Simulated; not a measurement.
# Mending a single-point calculation on Rh

System: Rh (P6₃/mmc, 2 atoms in the cell).
Method of the first run: DFT, PBE, plane waves, PAW, no spin polarisation.

The structure derives from a Materials Project entry. Some settings of this run were made unusual or wrong on purpose. Text and figures count atoms from 1; the logs count them from 0 in places.

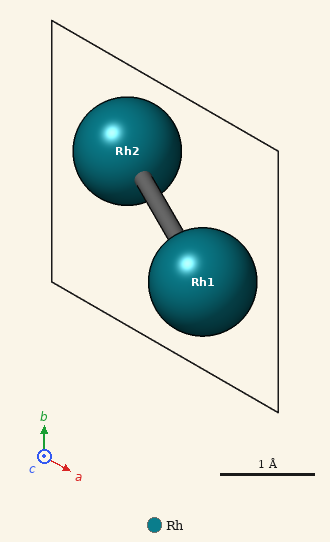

**Figure 1.** The structure (ball-and-stick view of the cell of the calculation, along the c axis; atoms are numbered from 1 in the order of the input).

Input file, the first run:
```yaml
crystal:
  lattice:
    - [2.8065327971, 0.0, 0.0]
    - [-1.4032663985, 2.4305286988, 0.0]
    - [0.0, 0.0, 4.3848426969]
  atoms:
    - { symbol: Rh, position: [0.6666666667, 0.3333333333, 0.75] }
    - { symbol: Rh, position: [0.3333333333, 0.6666666667, 0.25] }
basis:
  ecutwfc: 420
kpoints:
  mp_grid: { grid: [1, 1, 1] }
hamiltonian:
  xc: pbe
scf:
  occupations: { method: gaussian, width: 0.15 }
  max_iter: 100
output:
  forces: true
  eigenvalues: true
  stress: true
```

Launched with:
```bash
dft run input.yaml --threads 1 --pin off --max-ram 2560MiB --backend cpu --events-out ev --progress --plain --runs-dir out
```

Hardware: 1 thread of Intel Xeon Gold (Sapphire Rapids), 64 GiB of memory available, shared host.

Output, shortened to warnings, some set-up lines, iterations and results (the first run):
```
Basis set: ecut = 420 eV, 591 PW (Γ), exchange–correlation on 40×40×60 points (8 copies of the dense FFT grid, shifted against one another)
Symmetry: 24 space group operations
k-points: 1
Initial density: superposition of atomic densities (neutral atoms: chi_scale 0, normalization atom), corrected by the library's trained network
[...]
SCF iter   1: F=—  HF=-12810.854759 eV  |F-HF|=—  |Δ(HF+E_count)|=         —  Δρ=1.59e-1  dr2=3.35e0  ethr=1.77e-3  ⟨swp⟩=4.0  Hψ=79  notcnv=0
SCF iter   2: F=—  HF=-12809.742506 eV  |F-HF|=—  |Δ(HF+E_count)|=    1.11e0  Δρ=6.56e-2  dr2=4.93e-1  ethr=1.77e-3  ⟨swp⟩=2.0  Hψ=48  notcnv=0
SCF iter   3: F=—  HF=-12809.610951 eV  |F-HF|=—  |Δ(HF+E_count)|=   1.32e-1  Δρ=1.12e-2  dr2=1.81e-2  ethr=1.45e-3  ⟨swp⟩=2.0  Hψ=34  notcnv=0
SCF iter   4: F=—  HF=-12809.606529 eV  |F-HF|=—  |Δ(HF+E_count)|=   4.42e-3  Δρ=3.36e-3  dr2=8.09e-4  ethr=5.33e-5  ⟨swp⟩=2.0  Hψ=43  notcnv=0
SCF iter   5: F=—  HF=-12809.606829 eV  |F-HF|=—  |Δ(HF+E_count)|=   3.00e-4  Δρ=2.72e-4  dr2=6.98e-6  ethr=2.38e-6  ⟨swp⟩=3.0  Hψ=40  notcnv=0
SCF iter   6: F=—  HF=-12809.606833 eV  |F-HF|=—  |Δ(HF+E_count)|=   4.37e-6  Δρ=2.61e-5  dr2=6.46e-8  ethr=2.94e-10  ⟨swp⟩=4.0  Hψ=101  notcnv=0
SCF iter   7: F=-12809.606833 eV  HF=-12809.606833 eV  |F-HF|=2.47e-10  |Δ(HF+E_count)|=   9.78e-8  Δρ=1.62e-6  dr2=2.32e-10  ethr=1.90e-10  ⟨swp⟩=2.0  Hψ=66  notcnv=0
SCF 1 converged in 7 iterations: F = -12809.606833 eV  dr2 = 2.32e-10
SCF converged after 7 iterations
Free energy (F): -12809.606833 eV
Harris-Foulkes:  -12809.606833 eV  (|F-HF|=2.47e-10)
Internal energy: -12809.606833 eV  (E = F + TS)
E sigma→0 (E₀):  -12809.606833 eV
Fermi energy:    19.772648 eV
--- Per-component energies (eV) ---
  E_band       = -222.318322
  E_kinetic    = 1142.521264
  E_local      = -3367.287428  (includes V_loc(G=0)·N_el)
  E_nonlocal   = 719.049308
  E_hartree    = 1194.668188
  E_xc         = -443.411711
  E_vxc        = -556.436534  (∫ρ·V_xc dr)
  E_paw        = -7178.155471  (= ΣΔE_a)
  E_vpaw       = -549.503253  (= ΣTr[D̂ρ^β])
  E_aug_tail   = 0.001771  (compensation charges beyond the density's cutoff)
  E_ewald      = -4876.992754
  E_smearing   = -0.000000  (= −TS)
  E_closure    = 0.000000  (closes the sum)
  Σ components = -12809.606833   (vs F -12809.606833, Δ=0.00e0)
--- Forces (eV/Å), atoms counted from 1 ---
  atom   1  Rh     0.00000000     0.00000000     0.00000000
  atom   2  Rh    -0.00000000    -0.00000000    -0.00000000
  max |Σ_I F_I| component: 8.62e-27 eV/Å
--- Stress (GPa, compression-positive) ---
       20.875512      -0.000000      -0.000000
       -0.000000      20.875512       0.000000
       -0.000000       0.000000     -71.748220
  P = ⅓ Tr σ = -9.9991 GPa (-99.991 kbar)
```

Diagnose this run and give a change of the input that cures it.

This input holds a deliberate fault: one k-point for a small cell (`kpoints.mp_grid.grid`). One point cannot sample the zone of a small cell. The run converged all the same; its numbers are those of the faulty input and shouldn't be used.

A run of the same system that converges differs from this input as follows (lines with − go, lines with + come):
```diff
-  mp_grid: { grid: [1, 1, 1] }
+  mp_grid: { grid: [24, 24, 14] }
-  max_iter: 100
```

Output, shortened to warnings, some set-up lines, iterations and results (the second run):
```
Basis set: ecut = 420 eV, 591 PW (Γ), exchange–correlation on 40×40×60 points (8 copies of the dense FFT grid, shifted against one another)
Symmetry: 24 space group operations
k-points: 488 of 8064
Initial density: superposition of atomic densities (neutral atoms: chi_scale 0, normalization atom), corrected by the library's trained network
[...]
SCF iter   1: F=—  HF=-12805.635882 eV  |F-HF|=—  |Δ(HF+E_count)|=         —  Δρ=6.47e-3  dr2=2.34e-3  ethr=1.77e-3  ⟨swp⟩=4.6  Hψ=38404  notcnv=0
SCF iter   2: F=—  HF=-12805.638139 eV  |F-HF|=—  |Δ(HF+E_count)|=   2.26e-3  Δρ=3.65e-3  dr2=8.42e-4  ethr=6.89e-6  ⟨swp⟩=2.0  Hψ=18589  notcnv=0
SCF iter   3: F=—  HF=-12805.638696 eV  |F-HF|=—  |Δ(HF+E_count)|=   5.57e-4  Δρ=5.72e-4  dr2=7.45e-5  ethr=2.48e-6  ⟨swp⟩=2.0  Hψ=14644  notcnv=0
SCF iter   4: F=—  HF=-12805.638686 eV  |F-HF|=—  |Δ(HF+E_count)|=   9.71e-6  Δρ=1.61e-4  dr2=1.93e-6  ethr=2.19e-7  ⟨swp⟩=2.1  Hψ=14864  notcnv=0
SCF iter   5: F=—  HF=-12805.638688 eV  |F-HF|=—  |Δ(HF+E_count)|=   1.47e-6  Δρ=4.30e-5  dr2=3.51e-7  ethr=5.67e-9  ⟨swp⟩=2.0  Hψ=14663  notcnv=0
SCF iter   6: F=-12805.638687 eV  HF=-12805.638687 eV  |F-HF|=3.26e-8  |Δ(HF+E_count)|=   7.48e-8  Δρ=1.31e-5  dr2=4.43e-8  ethr=2.94e-10  ⟨swp⟩=4.0  Hψ=33603  notcnv=0
SCF 1 converged in 6 iterations: F = -12805.638687 eV  dr2 = 4.43e-8
SCF converged after 6 iterations
Free energy (F): -12805.638687 eV
Harris-Foulkes:  -12805.638687 eV  (|F-HF|=3.26e-8)
Internal energy: -12805.595121 eV  (E = F + TS)
E sigma→0 (E₀):  -12805.616904 eV
Entropy (-TS):   -0.043566 eV (-21.783 meV/atom)
Fermi energy:    20.176945 eV
--- Per-component energies (eV) ---
  E_band       = -238.383252
  E_kinetic    = 1142.114606
  E_local      = -3335.856120  (includes V_loc(G=0)·N_el)
  E_nonlocal   = 709.589032
  E_hartree    = 1171.237547
  E_xc         = -441.912321
  E_vxc        = -554.552414  (∫ρ·V_xc dr)
  E_paw        = -7173.776884  (= ΣΔE_a)
  E_vpaw       = -542.169165  (= ΣTr[D̂ρ^β])
  E_aug_tail   = 0.001773  (compensation charges beyond the density's cutoff)
  E_ewald      = -4876.992754
  E_smearing   = -0.043566  (= −TS)
  E_closure    = -0.000000  (closes the sum)
  Σ components = -12805.638687   (vs F -12805.638687, Δ=0.00e0)
--- Forces (eV/Å), atoms counted from 1 ---
  atom   1  Rh    -0.00000000     0.00000000     0.00000000
  atom   2  Rh     0.00000000     0.00000000    -0.00000000
  max |Σ_I F_I| component: 4.63e-18 eV/Å
--- Stress (GPa, compression-positive) ---
      -14.250889       0.000000       0.000000
        0.000000     -14.250889      -0.000000
        0.000000      -0.000000      -8.717668
  P = ⅓ Tr σ = -12.4065 GPa (-124.065 kbar)
```

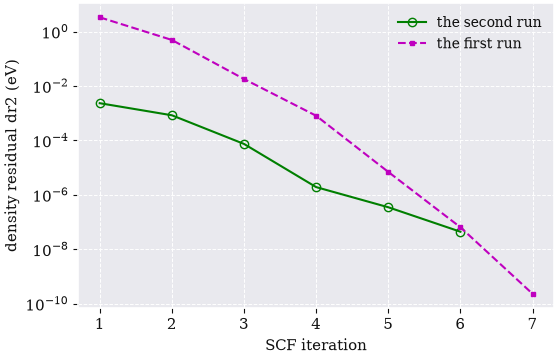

**Figure 2.** Convergence of the two runs: density residual dr2 against the SCF iteration. The second run takes 6 iterations in all, and the first run takes 7.

The two runs side by side:

| quantity | the first run | the second run |
| --- | --- | --- |
| outcome | converged | converged |
| free energy per atom (eV) | −6404.8034 | −6402.8193 |
| energy per atom, smearing taken to zero (eV) | −6404.8034 | −6402.8085 |
| gap on the mesh (eV) | 1.30 | 0.00 |
| pressure (GPa) | −10.00 | −12.41 |
| largest force (eV/Å) | 0.000 | 0.000 |
| SCF iterations | 7 | 6 |
| irreducible k-points | 1 | 488 |
| plane waves at Γ | 591 | 591 |

The free energy of the second run is 1984.1 meV per atom higher, which comes mainly from the change of mesh; a solver setting shouldn't move a converged energy. The gap of 1.30 eV on the mesh closes. Between meshes this is a matter of sampling: the true gap is no larger than the smaller value. The pressure goes from −10.00 to −12.41 GPa. The SCF takes 6 iterations against 7. The irreducible k-points go from 1 to 488.

Notes on the second run: The cell is under a tension of 12.4 GPa at this level, so it is not at its volume of zero pressure.

Of two timed runs behind this (inputs of 2 atoms), the shorter took 0.23 s of wall time and the longer 12 s, on one thread of Intel Xeon Gold 6455B (Sapphire Rapids). Of these: PBE single point, 12 s. The machines were shared, and the program was a development build.
